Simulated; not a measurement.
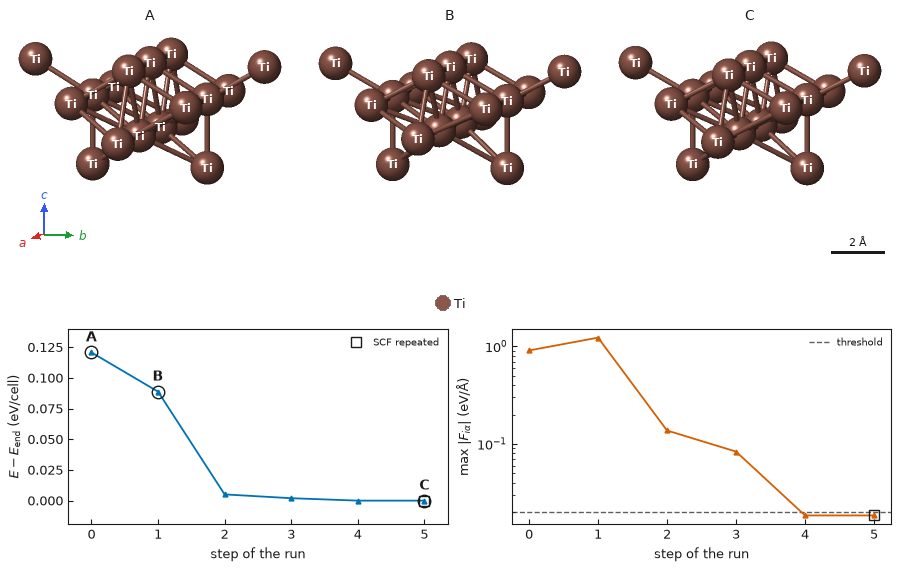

Frames of a relaxation of a slab of composition Ti (cut from the P6/mmm phase), marked on the history of the run. A ball-and-stick model of the atoms within 5.0 Å of the atom that moves most (axes of the 3 × 2 repeat of the cell, outlined in the plane, without the vacuum), seen slightly off an axis.

Case: (1 0 0) slab, atoms relaxed. The slab is the (1 0 0) face of Ti.

Theory: DFT PBEsol, scalar-relativistic, plane waves, PAW.

Input
```yaml
crystal:
  lattice:
    - [2.7987936497, 0.0, 0.0]
    - [0.0, 4.5152900626, 0.0]
    - [0.0, 0.0, 26.7310676991]
  atoms:
    - { symbol: Ti, position: [0.5, 0.0, 0.2805724068] }
    - { symbol: Ti, position: [0.0, 0.5, 0.3293340942] }
    - { symbol: Ti, position: [0.5, 0.0, 0.3780957815] }
    - { symbol: Ti, position: [0.5, 0.5, 0.4268574689] }
    - { symbol: Ti, position: [0.0, 0.0, 0.4756191563] }
    - { symbol: Ti, position: [0.5, 0.5, 0.5243808437] }
    - { symbol: Ti, position: [0.5, 0.0, 0.5731425311] }
    - { symbol: Ti, position: [0.0, 0.5, 0.6219042185] }
    - { symbol: Ti, position: [0.5, 0.0, 0.6706659058] }
    - { symbol: Ti, position: [0.5, 0.5, 0.7194275932] }
basis:
  ecutwfc: 420
kpoints:
  mp_grid: { grid: [12, 8, 1] }
hamiltonian:
  xc: pbesol
scf:
  occupations: { method: gaussian, width: 0.1 }
output:
  forces: true
  eigenvalues: true
  write_density: true
  write_potential: true
  elf: true
  volumetric_format: npy
relax:
  adjacent_minimum: "off"
  f_tol: 0.02
  max_steps: 60
efield:
  axis: 3
  dipole_correction: true
  ramp_width: 0.04
```

Run as
```bash
dft run input.yaml --threads 1 --pin off --max-ram 2560MiB --backend cpu --events-out ev --progress --plain --runs-dir out
```

Q: What happens along the run?

A: The largest move relative to the structure's centre is that of Ti10, 0.15 Å along the normal (−c). The lattice vectors keep their values. Some distances before and after: Ti8–Ti10 2.959 → 2.762 Å, Ti9–Ti10 2.607 → 2.545 Å, Ti7–Ti8 2.959 → 3.008 Å, Ti8–Ti9 2.959 → 2.918 Å. Among the angles between lasting bonds that change: Ti9–Ti10–Ti9 120.0° → 125.0°, Ti8–Ti10–Ti8 56.5° → 60.9°, Ti8–Ti10–Ti9 63.9° → 66.6°. The energy falls by 0.121 eV per cell of the calculation in 4 accepted moves (5 points after the start). Largest force component: 0.91 eV/Å at the start, 0.019 eV/Å at the end. 1 step only repeated the SCF at the same geometry. The run took 11 min on 1 thread of Arm Neoverse V2, with other jobs on the host, peak memory 0.84 GiB. From step 0 to 1: Ti8 moves most (0.20 Å), energy −31.9 meV per cell of the calculation. From step 1 to 5: Ti8 moves most (0.12 Å), energy −88.8 meV per cell of the calculation.
